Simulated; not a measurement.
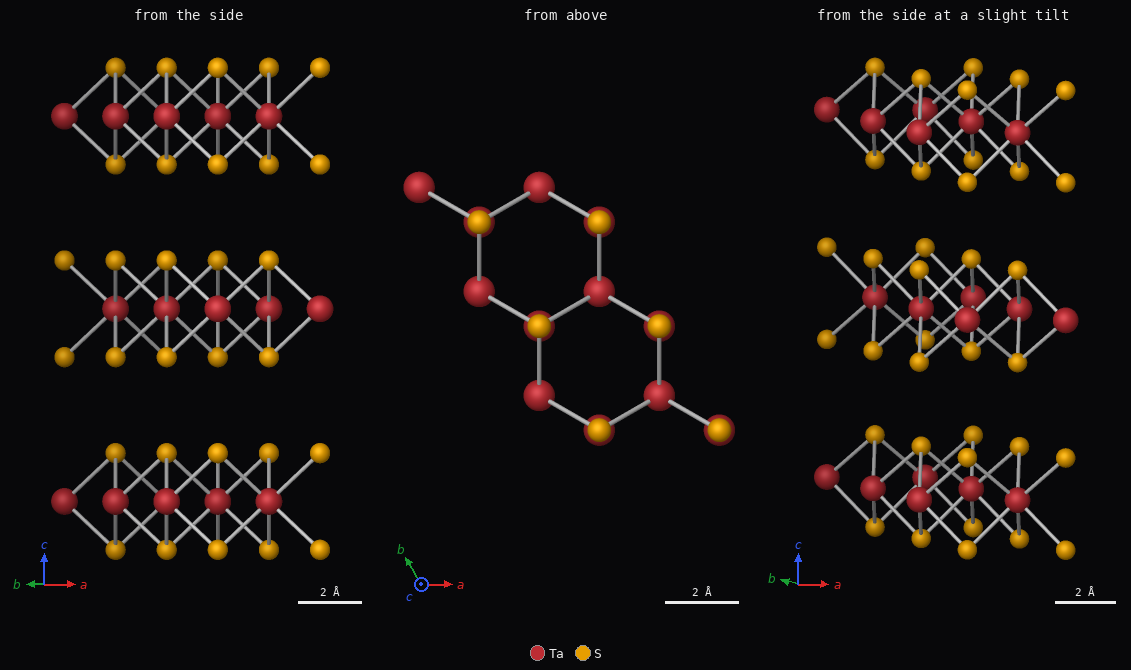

A ball-and-stick picture of a periodic slab, seen from the side, from above and from the side at a slight tilt. The surface normal points up in side views; the vacuum is left out. 2×3 cells are drawn in the plane, with atoms at the edges repeated.

The cell holds 3 Ta, 6 S.

Q: What is exposed at the top and at the bottom?

A: The top face ends in S, the bottom face in S. The two faces are alike.

Q: How far apart are the outermost atoms along the normal?

A: About 16 Å from the lowest to the highest atom.

Q: Count the planes and say what each contains, starting at the top.

A: Nine planes: S / Ta / S / S / Ta / S / S / Ta / S.

Origin of the cell: a structure listed in the Materials Project, with elements exchanged, so it need not be a known form of the compound. This is the structure after a relaxation with DFT PBEsol, scalar-relativistic, plane waves, PAW.

Cost: the PBEsol cell relaxation behind this (9 atoms in its input) took 2.8 min of wall time on 2 threads of Intel Xeon Platinum 8488C (Sapphire Rapids), with a peak memory of 0.74 GiB. The host was shared with other jobs. The program was a development build.
